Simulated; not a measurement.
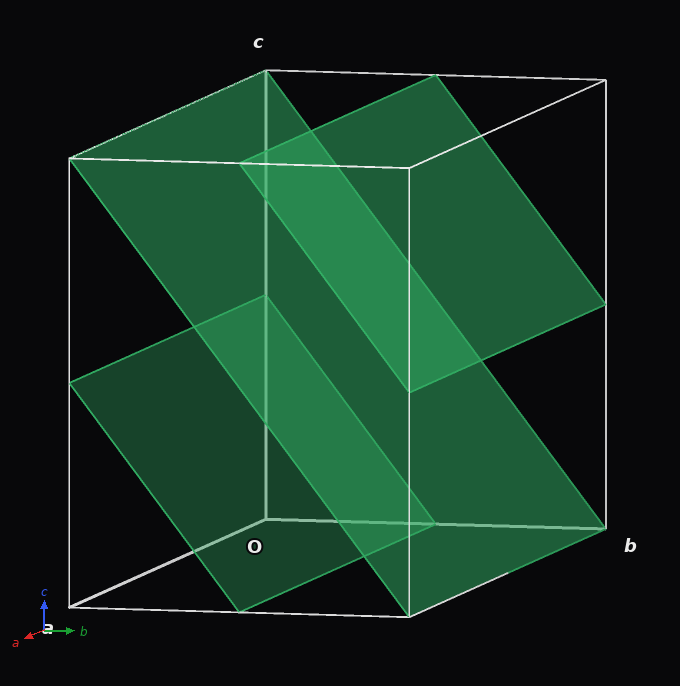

Every member of one family of equally spaced planes, hx + ky + lz = a whole number, that cuts the unit cell is shaded (one member passes through the origin O, touching the cell only at an edge or corner). Crystal: TaSi₂, the geometry relaxed at a target pressure of 20 GPa with DFT PBE, scalar-relativistic, plane waves, PAW. Symmetry computed with spglib at a tolerance of 0.002 Å; standard conventional cell.

a = 4.648 Å, b = 4.648 Å, c = 6.444 Å, α = 90.00°, β = 90.00°, γ = 120.00°.

### Index the planes.

(0 2 2), in four indices (0 2 −2 2); the opposite sign names the same planes. The member next to the origin meets the axes a never, b at 1/2, c at 1/2.

### What is the spacing?

d = 1.707 Å.

Time and hardware: the run behind this (9 atoms in its input) took 56 s (wall time) on 2 threads (processor not recorded). The program was a development build.
